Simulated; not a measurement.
**C4H: single-point calculation**

The run: single-point calculation of C4H (slab, 10 atoms in the cell). Method and program: DFT PBE+D3(BJ), scalar-relativistic, plane waves, PAW, PAW set soft_1, no spin polarisation.

The structure derives from an entry of the Crystallography Open Database. Figures and captions count atoms from 1; the log counts them from 0 in places.

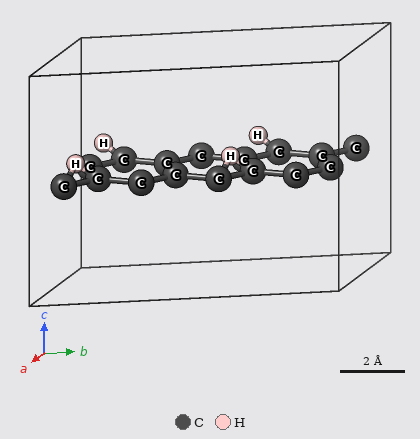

**Figure 1.** The input geometry (ball-and-stick view of the 1 × 2 repeat of the cell, with the vacuum cut short, seen slightly off an axis). An atom can appear more than once, as a periodic image.

## Input
```yaml
crystal:
  lattice:
    - [4.9313048819, 0.0, 0.0]
    - [-2.4656524409, 4.2706353015, 0.0]
    - [0.0, 0.0, 18.0000331942]
  atoms:
    - { symbol: C, position: [0.3333333333, 0.1666666667, 0.2222236565] }
    - { symbol: C, position: [0.3333333333, 0.6666666667, 0.2222236565] }
    - { symbol: C, position: [0.8333333333, 0.1666666667, 0.2222236565] }
    - { symbol: C, position: [0.8333333333, 0.6666666667, 0.2222236565] }
    - { symbol: C, position: [0.1666666667, 0.3333333333, 0.2222218124] }
    - { symbol: C, position: [0.1666666667, 0.8333333333, 0.2222218124] }
    - { symbol: C, position: [0.6666666667, 0.3333333333, 0.2222218124] }
    - { symbol: C, position: [0.6666666667, 0.8333333333, 0.2222218124] }
    - { symbol: H, position: [0.0646417736, 0.1666666667, 0.2472236104] }
    - { symbol: H, position: [0.602024893, 0.1666666667, 0.2472236104] }
basis:
  ecutwfc: 420
kpoints:
  mp_grid: { grid: [6, 6, 1] }
hamiltonian:
  xc: pbe
  pseudopotentials: { kind: paw, paw: { folder: soft_1 } }
  dispersion: d3bj
scf:
  occupations: { method: gaussian, width: 0.1 }
output:
  forces: true
  eigenvalues: true
  write_density: true
  write_potential: true
  elf: true
  volumetric_format: npy
efield:
  axis: 3
  dipole_correction: true
  ramp_width: 0.04
```

Machine: 1 thread of Arm Neoverse V1, 24 GiB of memory available, shared host.

Command:
```bash
dft run input.yaml --threads 1 --pin off --max-ram 3072MiB --backend cpu --events-out ev --progress --plain --runs-dir out
```

## Output
```
Engine: dft, aarch64-unknown-linux-gnu
Pseudopotentials: kind: paw
Pseudopotential: C, paw, valence charge 4, recommended cutoff 420 eV (normal), [file]
Pseudopotential: H, paw, valence charge 1, recommended cutoff 420 eV (normal), [file]
Functional definition: PBE
  parameter kappa = 0.804
  parameter beta = 0.06672455060314922
  exchange = pbe_x(kappa = kappa, mu = beta*pi^2/3)
  correlation = pbe_c(beta = beta)
Crystal: 10 atoms, lattice volume = 379.077 Å³
Basis set: ecut = 420 eV, 7375 PW (Γ), exchange–correlation on 72×72×250 points (8 copies of the dense FFT grid, shifted against one another)
Bands: 27, of which v1, the nominal top of the filled ones, is band 17 counted from 1 (16 counted from 0)
Symmetry: 2 space group operations
Space group: Cm (ITA 8), of the structure as read, at distance tolerance 7.2e-5 Å
k-points: 13 of 36 (time reversal used)
Non-local potential: C, projectors of the file, l = 0: 2, l = 1: 2, l = 2: 1
Non-local potential: H, projectors of the file, l = 0: 2, l = 1: 1
PAW form: soft (Blöchl's): semilocal exchange-correlation on the pseudo side does not see the compensation charge
PAW one-centre angular grid: C, 110 points (default); XC on 64 Gauss nodes
PAW one-centre angular grid: H, 110 points (default); XC on 64 Gauss nodes
Initial density: superposition of atomic densities (neutral atoms: chi_scale 0, normalization atom)
Initial wavefunctions: pseudopotential atomic-orbital guess
Functional: x = pbe(κ = 0.804, μ = 0.2195149727645171), c = pbe(β = 0.06672455060314922)
SCF iter   1: F=—  HF=-2031.967371 eV  |F-HF|=—  |Δ(HF+E_count)|=         —  Δρ=6.34e-2  dr2=1.43e1  ethr=3.10e-3  p=-0.000 e·Å  D=-1.00e-6 V/Å  ΔV_dip=0.00 eV  dr2_dipole=2.13e-2  V_vac-E_F(+/−)=7.21/7.21 eV  ⟨swp⟩=7.7  Hψ=2194  notcnv=0  defer=7
efield: sawtooth ramp at fractional position 0.7147 (placed from the atoms, in the widest stretch of the axis that holds none; the zero of the levels goes with the place), width 0.0400; the density the first Hamiltonian is built on has a dipole p = -0.000 e·Å; the dipole correction subtracts the counter field D = -1.00e-6 V/Å, which shifts the + side's vacuum level by +0.00 eV against the − side's; the planar-averaged density in the ramp window peaks in size at 2.1e-6 e/Å³
preconditioner: auto → LDOS  [insulator: Δε(μ)=0.127 eV  Ē_g=15.636 eV  σ=0.100 eV  W_gap=0.57  n_scr=52 (ndim 8)  ℏωp=10.4 eV  f_vac=0.744  D(μ)=1.79/eV (n_scr^D=4)  ε∞_Penn≈1.4  β→1.0]
SCF iter   2: F=—  HF=-2026.068672 eV  |F-HF|=—  |Δ(HF+E_count)|=    5.90e0  Δρ=1.86e-2  dr2=8.18e-1  ethr=3.10e-3  p=0.142 e·Å  D=6.76e-2 V/Å  ΔV_dip=-1.22 eV  dr2_dipole=8.26e-3  V_vac-E_F(+/−)=2.04/3.26 eV  ⟨swp⟩=4.7  Hψ=1094  notcnv=0  defer=42
SCF iter   3: F=—  HF=-2026.073200 eV  |F-HF|=—  |Δ(HF+E_count)|=   4.53e-3  Δρ=3.62e-3  dr2=4.99e-2  ethr=2.41e-3  p=0.095 e·Å  D=4.54e-2 V/Å  ΔV_dip=-0.82 eV  dr2_dipole=6.64e-4  V_vac-E_F(+/−)=2.65/3.47 eV  ⟨swp⟩=3.0  Hψ=730  notcnv=0  defer=49
SCF iter   4: F=—  HF=-2026.071588 eV  |F-HF|=—  |Δ(HF+E_count)|=   1.61e-3  Δρ=1.01e-3  dr2=4.99e-3  ethr=1.47e-4  p=0.108 e·Å  D=5.15e-2 V/Å  ΔV_dip=-0.93 eV  dr2_dipole=1.45e-5  V_vac-E_F(+/−)=2.42/3.35 eV  ⟨swp⟩=2.5  Hψ=580  notcnv=0  defer=48
SCF iter   5: F=—  HF=-2026.071646 eV  |F-HF|=—  |Δ(HF+E_count)|=   5.81e-5  Δρ=2.24e-4  dr2=1.75e-4  ethr=1.47e-5  p=0.108 e·Å  D=5.15e-2 V/Å  ΔV_dip=-0.93 eV  dr2_dipole=5.13e-7  V_vac-E_F(+/−)=2.36/3.28 eV  ⟨swp⟩=2.0  Hψ=589  notcnv=0  defer=48
SCF iter   6: F=—  HF=-2026.071769 eV  |F-HF|=—  |Δ(HF+E_count)|=   1.23e-4  Δρ=5.96e-5  dr2=1.25e-5  ethr=5.14e-7  p=0.108 e·Å  D=5.16e-2 V/Å  ΔV_dip=-0.93 eV  dr2_dipole=8.48e-9  V_vac-E_F(+/−)=2.35/3.28 eV  ⟨swp⟩=2.3  Hψ=579  notcnv=0  defer=48
SCF iter   7: F=—  HF=-2026.071691 eV  |F-HF|=—  |Δ(HF+E_count)|=   7.82e-5  Δρ=1.51e-5  dr2=8.63e-7  ethr=3.68e-8  p=0.108 e·Å  D=5.16e-2 V/Å  ΔV_dip=-0.93 eV  dr2_dipole=2.81e-9  V_vac-E_F(+/−)=2.35/3.28 eV  ⟨swp⟩=2.2  Hψ=535  notcnv=0  defer=48
SCF iter   8: F=-2026.071693 eV  HF=-2026.071693 eV  |F-HF|=3.35e-7  |Δ(HF+E_count)|=   2.04e-6  Δρ=3.23e-6  dr2=3.45e-8  ethr=2.94e-10  p=0.108 e·Å  D=5.16e-2 V/Å  ΔV_dip=-0.93 eV  dr2_dipole=1.25e-10  V_vac-E_F(+/−)=2.35/3.28 eV  ⟨swp⟩=24.5  Hψ=3978  notcnv=0
SCF 1 converged in 8 iterations: F = -2026.071693 eV  dr2 = 3.45e-8
  greatest PAW one-centre occupation: 0.690 electrons in one spin orbital (limit 2), on the C atom at site 6 (counted from 0), in its partial waves of l = 0
WARN: The output density's exchange-correlation potential varies sharply where the density is thin. Do not read a vacuum level from v_tot or v_xc, or from such a field of the output density. On a cell that repeats whose density bears no net charge and no dipole along the vacuum's axis use v_es (v_loc + v_h of the components); under efield.dipole_correction with no amplitude use v_es + v_field, which holds any external_charges[].barrier, or the levels of the report's work_function block, which leave it out; under a non-zero efield.amplitude the vacuum is tilted and has no level; on a cell that repeats and bears such a dipole with no correction it is tilted too, and efield.dipole_correction with no amplitude gives each side of its ramp a level where efield: is served; in a cell that repeats whose density bears a net charge (total_charge, or a fill off its count) it is curved and has none; of a slab under crystal.periodic whose density bears no net charge use v_es, which has a level on each side, short of where the two are joined; of another it falls or rises all the way out and has none; of a slab beside external_charges read slab_vacuum_level instead, which it has where they leave it neutral. The grid or the basis barely resolves most such structure, and the values can differ between equally converged runs; as a rule a tighter scf.convergence.dr2_threshold does not remove it. Where the density itself ripples (under the LDA too) a higher basis.ecutwfc lessens it. The files hold the spikes' plane waves up to the density's cutoff. Files: v_tot_of_output_density and the like, and their columns of v_z.tsv (output.write_potential); v_xc_of_output_density and the like, and their columns of v_comp_z.tsv (output.write_potential_components). Measured: with its Gaussian average of σ = 0.25 Å subtracted twice, the exchange-correlation potential is over 0.1 eV at 3 of the grid points where the equally averaged density (valence and model cores) is under 1e-3 e/Å³, and 0.125 eV at the most among them, at an averaged density of 2.3e-7 e/Å³. The input density's (outcome.potential() and, of a run that writes arrays, v_tot and v_xc) is over 0.1 eV, so measured, at 1469 points of its own thin density, 0.171 eV at the most. See output.write_potential in the manual, Limitations
SCF converged after 8 iterations
Free energy (F): -2026.071693 eV
Harris-Foulkes:  -2026.071693 eV  (|F-HF|=3.35e-7)
Internal energy: -2026.057599 eV  (E = F + TS)
E sigma→0 (E₀):  -2026.064646 eV
Entropy (-TS):   -0.014095 eV (-1.409 meV/atom)
Fermi energy:    -0.592009 eV
Dipole field:    D = 0.051625 V/Å  (p = 0.108151 e·Å, saw-weighted, corrected)
Work function:   Φ+ = 2.3513 eV   Φ− = 3.2806 eV
Levels:          The Fermi level and band energies are counted from a zero that moves with the ramp; work functions are not
--- Per-component energies (eV) ---
  E_band       = -404.286924
  E_kinetic    = 770.759826
  E_local      = -13043.892677  (includes V_loc(G=0)·N_el)
  E_nonlocal   = 191.135103
  E_hartree    = 6120.100590
  E_xc         = -400.335221
  E_vxc        = -494.759009  (∫ρ·V_xc dr)
  E_paw        = -805.201119  (= ΣΔE_a)
  E_vpaw       = -68.087455  (= ΣTr[D̂ρ^β])
  E_aug_tail   = -0.002710  (compensation charges beyond the density's cutoff)
  E_efield     = 0.002792  (sawtooth field / dipole correction)
  E_vefield    = 0.354053  (∫n·V_field dr)
  E_ewald      = 5142.142182
  E_disp       = -0.766365  (pairwise vdW)
  E_smearing   = -0.014095  (= −TS)
  E_closure    = -0.000000  (closes the sum)
  Σ components = -2026.071693   (vs F -2026.071693, Δ=0.00e0)
--- Forces (eV/Å), atoms counted from 1 ---
  atom   1  C     -0.00000000    -2.18556636    -3.50944956
  atom   2  C     -0.10556612     1.45600030     0.77738761
  atom   3  C     -0.00000000    -2.59551682    -5.19930919
  atom   4  C      0.10556612     1.45600030     0.77738761
  atom   5  C      2.53843542    15.55324743   -10.66364766
  atom   6  C     -0.00000000    -0.67930748    -0.21471846
  atom   7  C     -2.53843542    15.55324743   -10.66364766
  atom   8  C     -0.00000000    -1.46326755    -0.37906779
  atom   9  H     -0.97839243   -13.54737707    14.53760838
  atom  10  H      0.97839243   -13.54737707    14.53760838
  max |Σ_I F_I| component: 1.52e-4 eV/Å
--- Band table (eV; the first three rows and the last of 13) ---
  k-point 0: bands = ["-24.4297", "-21.3979", "-18.3018", "-17.4045", "-15.9999", "-15.9545", "-15.6027", "-10.8785", "-10.3041", "-9.6610", "-9.0432", "-6.5925", "-5.7401", "-5.4669", "-5.1619", "-4.9258", "-1.5689", "-0.8431", "-0.7096", "0.5150", "1.0021", "2.1195", "2.3659", "3.6778", "4.0004", "4.1126", "4.6971"]
  k-point 1: bands = ["-24.3599", "-21.4384", "-18.9321", "-17.7195", "-15.7824", "-15.2274", "-14.8337", "-10.7180", "-10.5599", "-9.6231", "-9.5302", "-7.1463", "-6.0221", "-5.7742", "-5.6071", "-5.1208", "-1.2947", "-0.4891", "-0.1563", "0.8425", "1.2169", "2.3453", "2.5921", "3.9021", "4.3345", "4.6977", "5.4338"]
  k-point 2: bands = ["-24.2041", "-21.5153", "-19.7800", "-18.0776", "-15.2749", "-14.1250", "-13.1816", "-11.2349", "-10.7087", "-10.2515", "-9.3875", "-8.3924", "-7.0667", "-6.6178", "-5.8432", "-5.2929", "-0.7119", "0.0270", "0.2287", "1.8065", "2.5402", "3.0224", "3.2700", "4.4253", "4.5989", "5.0263", "5.7083"]
  k-point 12: bands = ["-23.5886", "-22.9618", "-18.9596", "-17.5925", "-14.9784", "-14.3219", "-13.4207", "-11.6625", "-10.2408", "-9.6772", "-9.1820", "-8.9757", "-8.1433", "-7.8490", "-6.3850", "-4.1745", "-1.3406", "1.1409", "2.4350", "3.2634", "3.6848", "3.7269", "3.9283", "4.3071", "4.9886", "5.0840", "5.2190"]
```

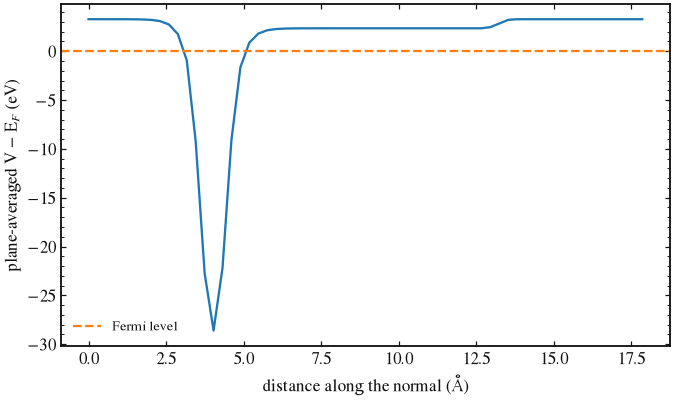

**Figure 2.** Plane average of the electrostatic potential energy of an electron across the cell, from the Fermi level. The vacuum level lies 2.35 eV above the Fermi level on the upper side and 3.28 eV on the lower.

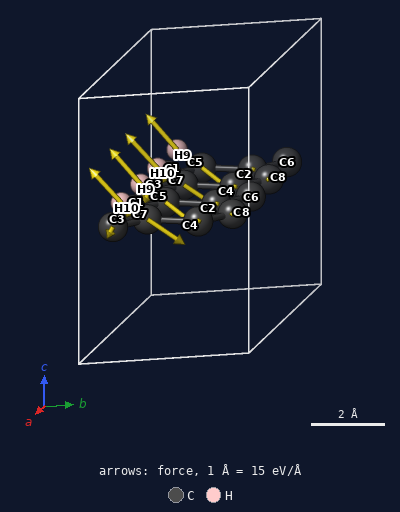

**Figure 3.** Forces on the atoms as yellow arrows (ball-and-stick view of the 2 × 1 repeat of the cell, with the vacuum cut short, seen slightly off an axis; atoms are numbered from 1 in the order of the input); the smallest are left out. The largest act on H9, H10 (19.90 eV/Å); C5, C7 (19.03 eV/Å). The geometry is not a stationary point of this energy.

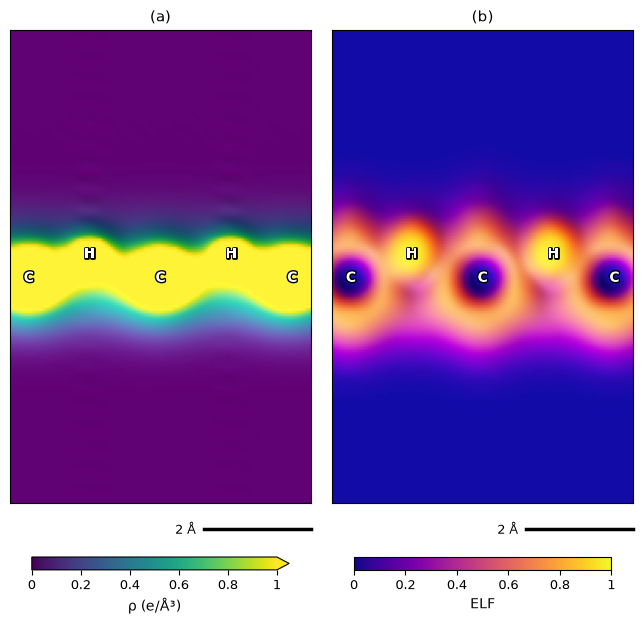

**Figure 4.** (a) valence pseudo-density; (b) ELF on the (010) plane of the calculation cell, a cut from vacuum to vacuum. The section cuts through C and H sites. The density dies away to nearly zero in the vacuum. The plotted fields are those of the smooth pseudo-waves, so they aren't physical inside the PAW spheres.

## Key numbers

| quantity | value |
| --- | --- |
| outcome | converged |
| electrons treated | 34 |
| free energy | −2026.0717 eV |
| work function, top face | 2.35 eV |
| work function, bottom face | 3.28 eV |
| Fermi energy | −0.592 eV |
| gap on the k-point mesh | none (metallic) |
| work function (upper face) | 2.35 eV |
| largest force (length of the vector) | 19.895 eV/Å |
| wall time | 17 s |
| peak memory | 0.46 GiB |

The program warns: the exchange-correlation potential is rough where the density is thin.
